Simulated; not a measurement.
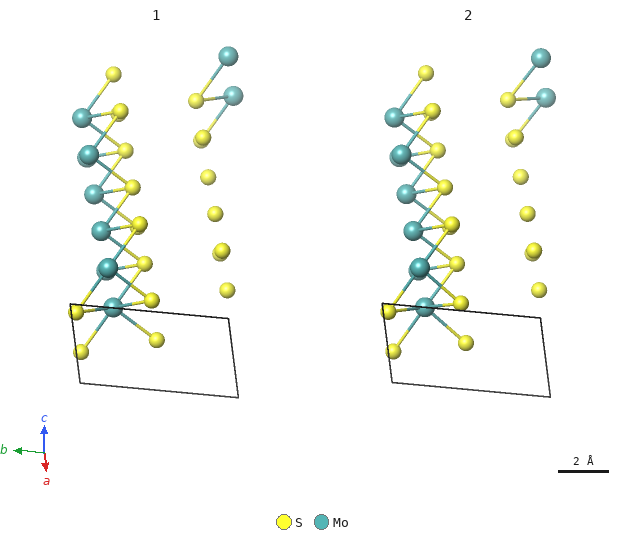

Two geometries of a slab of composition MoS$_{2}$ (cut from the R3m phase), drawn at one scale. One is the start of a relaxation, the other its converged end. Style: ball-and-stick. Shown: the 2 × 1 repeat of the cell, outlined in the plane, without the vacuum (origin shifted), from a free direction.

All numbers below come from an electronic-structure code, DFT PBEsol, scalar-relativistic, plane waves, PAW. (plane-wave cutoff 420 eV; k-point mesh 9 × 4 × 1; occupations gaussian; smearing width 0.05 eV; no spin polarisation; dipole correction; atoms relaxed in a fixed cell; force threshold 0.02 eV/Å; at most 60 steps)

### Which of the two is the end point?

Structure 2 is the relaxed one. Case: (1 0 1) slab, atoms relaxed. The slab is the (1 0 1) face of MoS2. The atom that moves furthest relative to the structure's centre is an S atom (0.18 Å at 41° to the normal (−c side)). Largest moves by element: S 0.18 Å, Mo 0.09 Å. The cell doesn't change. Near-neighbour distances that change, for instance: Mo–Mo 3.143 → 3.046 Å, Mo–S 2.392 → 2.350 Å, Mo–S 2.392 → 2.422 Å, Mo–S 2.392 → 2.371 Å. Bond angles that change, for instance: S–Mo–S 135.4° → 142.0°, S–Mo–S 82.2° → 85.9°, S–Mo–S 81.3° → 77.7°. The energy falls by 0.164 eV per cell of the calculation in 4 accepted moves (5 points after the start). Largest force component: 1.7 eV/Å at the start, 0.012 eV/Å at the end. 1 step only repeated the SCF at the same geometry.

Timing: the PBEsol relaxation behind this (15 atoms in its input) took 6.7 min (wall time) on 2 threads of Arm Neoverse V1, with a peak memory of 1.2 GiB. Launch command: `dft run input.yaml --threads 2 --pin off --max-ram 5120MiB --backend cpu --events-out ev --progress --plain --runs-dir out`. The host was shared with other jobs. The program was a development build.
